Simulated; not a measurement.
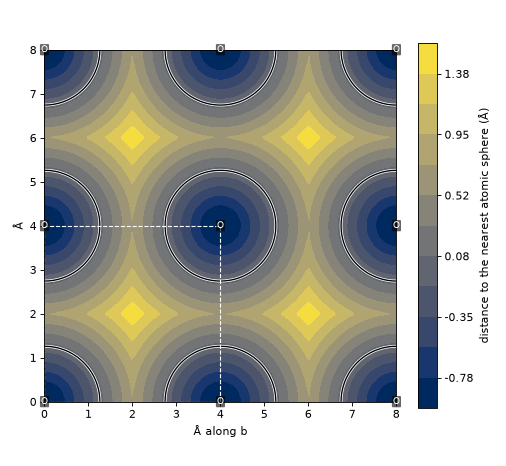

Map of the distance to the nearest atomic sphere in BaTiO₃ in space group Pm-3m, computed on the section x = 0.500 (parallel to b and c; the dashed line is one cell). The black line marks the spheres' surfaces; positive values are empty space; unlabelled circles belong to atoms above or below the section.

The atoms' radii are Shannon crystal radii (six-coordinate where tabulated): Ti 0.74 Å, O 1.26 Å. The Ba atoms were taken out first, so the holes are those of the remaining framework.

The cell is taken from the geometry relaxed with the program, DFT PBE+U+D3(BJ), scalar-relativistic, plane waves, PAW.

```yaml
crystal:
  lattice:
    - [4.00182, 0.00000, 0.00000]
    - [0.00000, 4.00182, 0.00000]
    - [0.00000, 0.00000, 4.00182]
  atoms:
    - { symbol: Ba, position: [0.50000, 0.50000, 0.50000] }
    - { symbol: Ti, position: [0.00000, 0.00000, 0.00000] }
    - { symbol: O, position: [0.50000, 0.00000, 0.00000] }
    - { symbol: O, position: [0.00000, 0.50000, 0.00000] }
    - { symbol: O, position: [0.00000, 0.00000, 0.50000] }
```

Question: Where is the largest hole in this section, and how large is it?

Answer: At 0.500, 0.500, 0.500 (fractional), where the distance reaches 1.57 Å; it is enclosed by 12 O in a cuboctahedral arrangement. It is the largest hole of the crystal.

Question: How much of the crystal lies outside the spheres?

Answer: About 58 % of the cell's volume, and 68 % of this section's area.

Question: What can pass through?

Answer: The largest sphere that fits anywhere has a diameter of 3.14 Å; the largest that can travel through the crystal, about 1.5 Å.

The PBE+U+D3(BJ) cell relaxation behind this (5 atoms in its input) took 7.4 s on 2 threads of Intel Xeon Platinum 8259CL (Skylake/Cascade Lake), with a peak memory of 0.48 GiB. Command: `dft run input.yaml --threads 2 --pin off --max-ram 5120MiB --backend cpu --events-out ev --progress --plain --runs-dir out`. The host was shared with other jobs. The program was a development build.
